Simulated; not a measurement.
Structure data:

```
Ag
1.0
     2.88620    0.00000    0.00000
    -1.44310    2.49952    0.00000
     0.00000    0.00000   10.00000
Ag
4
Direct
  0.33333 0.66667 0.25000
  0.66667 0.33333 0.75000
  0.00000 0.00000 0.00000
  0.00000 0.00000 0.50000
```

Question: Give a crystallographic description of this input.

Answer: The element is silver. It belongs to space group P6_3/mmc (No. 194) and has a primitive hexagonal lattice. The structure is of the kind named double hexagonal close-packed (α-La type). The cell holds four atoms. Ag bonds to twelve Ag at 2.89 to 3.00 Å. The bonds build a three-dimensional framework.

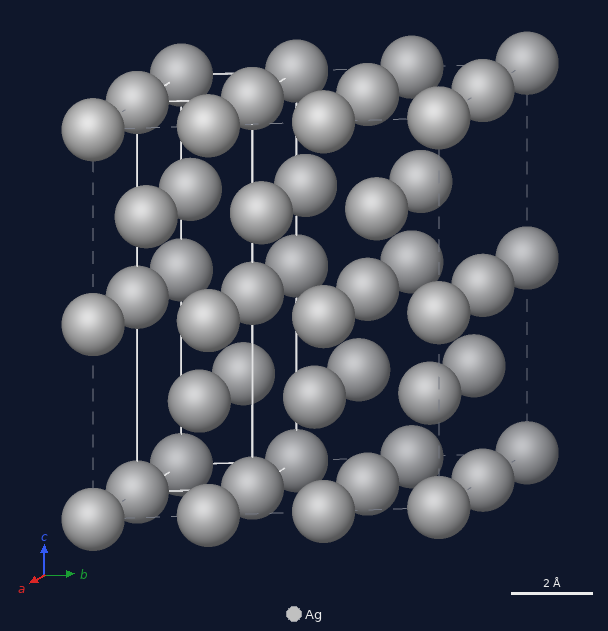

Structure drawing (spheres-only), viewed slightly off an axis. The conventional unit cell (solid box) is repeated to 2×3×1 cells. Colours: silver light grey.

Its origin is a structure as deposited in the Crystallography Open Database. Earlier steps of the study may have refined or changed the cell and positions. The program was used for an electronic-structure calculation on it.

At this level of theory the cell isn't at rest (stretched, at -11 GPa), so its distances can differ from those at equilibrium, the more so the softer the solid.

The LDA single point behind this (4 atoms in its input) took 2.1 s of wall time on one thread of Intel Xeon at 2.7 GHz, with a peak memory of 0.35 GiB. The command was `dft run input.yaml --threads 1 --pin off --max-ram 3072MiB --backend cpu --events-out ev --progress --plain --runs-dir out`. The host was shared with other jobs. The program was a development build.
